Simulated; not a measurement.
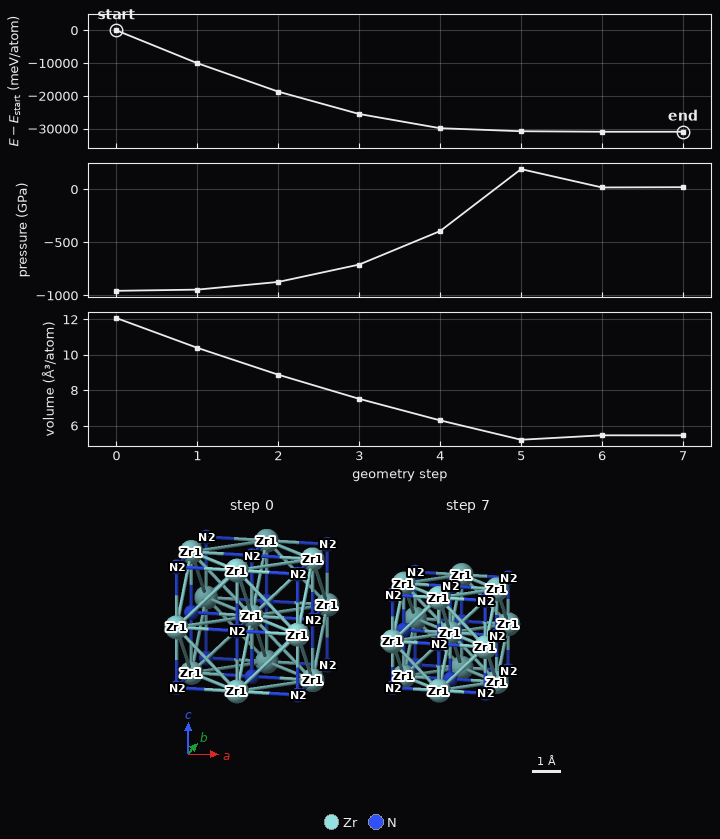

First and last geometry of a relaxation of solid ZrN (set up in Fm-3m) (coarse preliminary run), with the history of the run. Style: ball-and-stick. Shown: the conventional cell (4 times the calculation's cell), slightly off an axis. Lengths and directions refer to the drawn axes.

Case: as before, with the keys of group mixing set back to the reference's.

All numbers below come from DFT r2SCAN, scalar-relativistic, plane waves, norm-conserving potentials.

Input file:
```yaml
crystal:
  lattice:
    - [0.0, 2.2942655869, 2.2942655869]
    - [2.2942655869, 0.0, 2.2942655869]
    - [2.2942655869, 2.2942655869, 0.0]
  atoms:
    - { symbol: Zr, position: [0.5, 0.5, 0.5] }
    - { symbol: "N", position: [0.0, 0.0, 0.0] }
basis:
  ecutwfc: 60
  ecutrho_ratio: 8
kpoints:
  mp_grid: { kspacing: 0.95 }
hamiltonian:
  xc: r2scan
  pseudopotentials: { kind: nc }
scf:
  occupations: { method: tetrahedron_uncorrected }
  eigensolver: { real_solve: false }
  max_iter: 300
output:
  forces: true
  stress: true
  eigenvalues: true
relax:
  adjacent_minimum: "off"
  f_tol: 0.03
  max_steps: 10
  cell: { p_target: 20 }
```

Command:
```bash
dft run input.yaml --threads 1 --pin off --max-ram 1331MiB --backend cpu --events-out ev --progress --plain --runs-dir out
```

What do the curves and the structures tell?

The relaxation's steps had converged, but the run as a whole did not end as converged. Over 7 geometry steps the energy falls by 30909 meV per atom. With the target pressure of 20 GPa, the enthalpy E + pV changes by −31736 meV per atom. All forces vanish by symmetry, so only the cell relaxes. Pressure: −956.25 GPa at the start and 19.98 GPa at the end. No atom moves by more than 0.005 Å relative to the cell. Cell: a = b = c 4.589 → 3.520 Å (−23.3 %). Volume −54.9 %. Near-neighbour distances that change, for instance: Zr1–Zr1 3.245 → 2.489 Å, Zr1–N2 2.294 → 1.760 Å. The space group stays Fm-3m (No. 225).

Limits of the set-up: the cutoff lies below the recommended one.

The r2SCAN cell relaxation behind this (2 atoms in its input) lasted 3.7 s of wall time on one thread (processor not recorded). The program was a development build.
